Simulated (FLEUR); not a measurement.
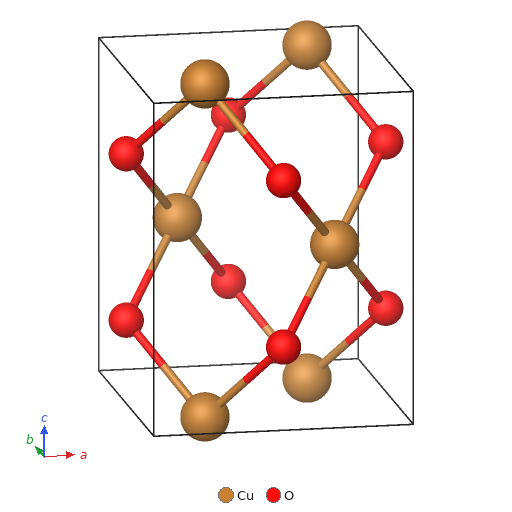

System: CuO, space group Cccm (No. 66). The picture shows the conventional cell.

The given structure:
```xyz
4
Lattice="1.9910 -2.1536 0.0000 1.9910 2.1536 0.0000 0.0000 0.0000 5.1559" Properties=species:S:1:pos:R:3 pbc="T T T"
Cu    0.9955   -1.0768    0.0000
Cu    0.9955    1.0768    2.5780
O     1.9910    0.0000    1.2890
O     1.9910    0.0000    3.8669
```

Calculation (FLEUR MaX-R8.1 (later development tree)): all-electron LAPW DFT, no spin polarisation; energies at scaled volumes of the given cell, shape and fractions fixed, counted from the fit's minimum, third-order Birch-Murnaghan fit. Level: r2SCAN.

k mesh 9×9×5; occupations Fermi–Dirac; smearing width 0.05 eV; potentials all electron; program settings basis FLAPW, kmax 5.21 1/bohr.

Describe the result: the energy against volume. The volume takes the values 10.39, 10.61, 11.05, 11.50, 11.72 Å³/atom.

A third-order Birch–Murnaghan fit gives V0 = 10.73 Å³/atom, B0 = 180 GPa and B′ = 5.3. The energy is 6.47 meV/atom at volume 10.39 Å³/atom and 42.37 meV/atom at 11.72 Å³/atom; the lowest computed point is at volume 10.61 Å³/atom (0.78 meV/atom).

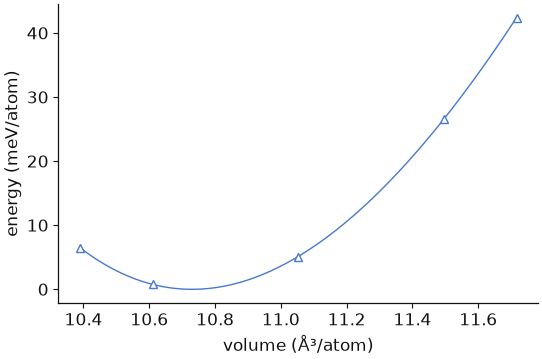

Limits of the calculation: the atomic fractions, and in a volume scan the shape, are frozen while scaling, which makes layered, chain and framework solids too stiff.
